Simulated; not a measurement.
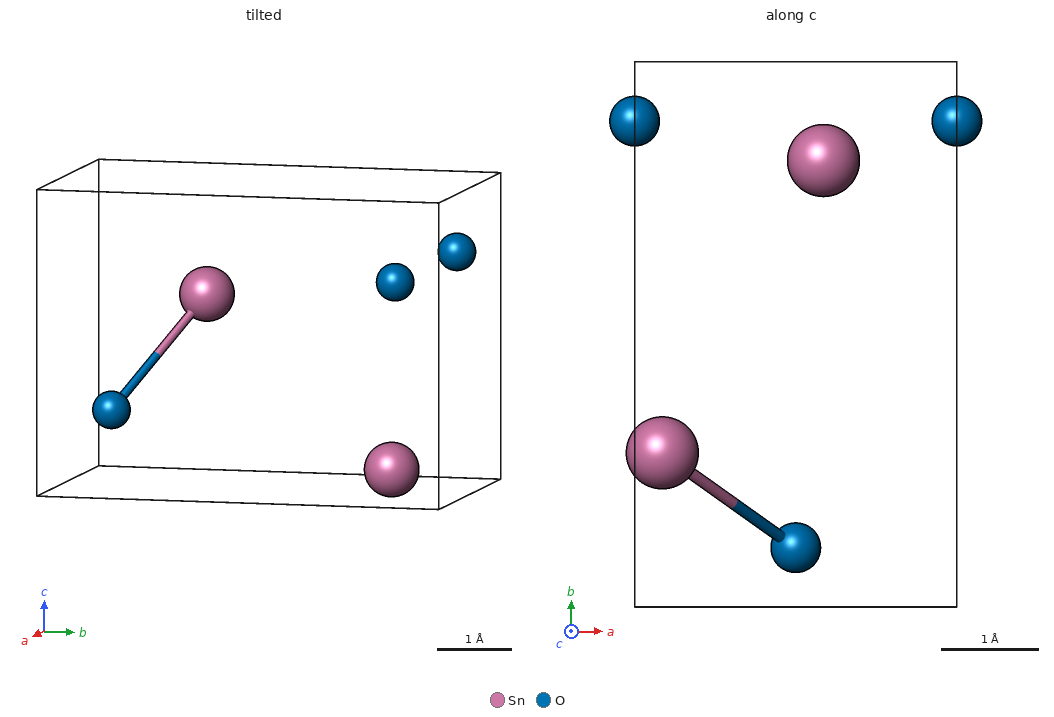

An orthographic ball-and-stick view of the structure, slightly off an axis and along the c axis. The edges of the simulation cell are marked.

The run was set up as follows:
```yaml
crystal:
  lattice:
    - [3.355005, 0.0, 0.0]
    - [0.0, 5.674104, 0.0]
    - [0.0, 0.0, 4.22197]
  atoms:
    - { symbol: Sn, position: [0.086043131, 0.2827848977, 0.5815185111] }
    - { symbol: Sn, position: [0.586043131, 0.8189668977, 0.0815185111] }
    - { symbol: O, position: [0.0, 0.89125, 0.736857] }
    - { symbol: O, position: [0.5, 0.10875, 0.236857] }
basis:
  ecutwfc: 500
kpoints:
  mp_grid: { grid: [8, 6, 6] }
hamiltonian:
  xc: r2scan
scf:
  occupations: { method: gaussian, width: 0.05 }
output:
  forces: true
  stress: true
  eigenvalues: true
```
Run as:
```sh
dft run input.yaml --threads 1 --pin off --max-ram 2560MiB --backend cpu --events-out ev --progress --plain --runs-dir out
```

Method used: DFT r2SCAN, scalar-relativistic, plane waves, PAW. It ran with a kinetic-energy cutoff of 500 eV, k-point mesh 8×6×6, Gaussian smearing of 0.05 eV, no spin polarisation.

### Predict the gap.

A semiconductor at this level, with a gap of 0.54 eV on the k-mesh (the true edges may lie between mesh points, so the gap can be somewhat smaller).

### What pressure does the calculation give for this cell?

The computed pressure is 0.7 GPa (compressed: it would expand). The stress isn't hydrostatic: its largest component is 9.7 GPa in size.

The initial geometry was a structure listed in the Materials Project. The cell was then strained or its atoms displaced on purpose. The program was used for an electronic-structure calculation on it.

At this level of theory the run's own cell isn't at rest (force components up to 6.8 eV/Å), so its distances can differ from those at equilibrium, the more so the softer the solid.

The r2SCAN single point behind this (4 atoms in its input) took 1.7 min of wall time on one thread of Intel Xeon at 2.5 GHz (Skylake/Cascade Lake), with a peak memory of 0.66 GiB. The host was shared, and the program was a development build.
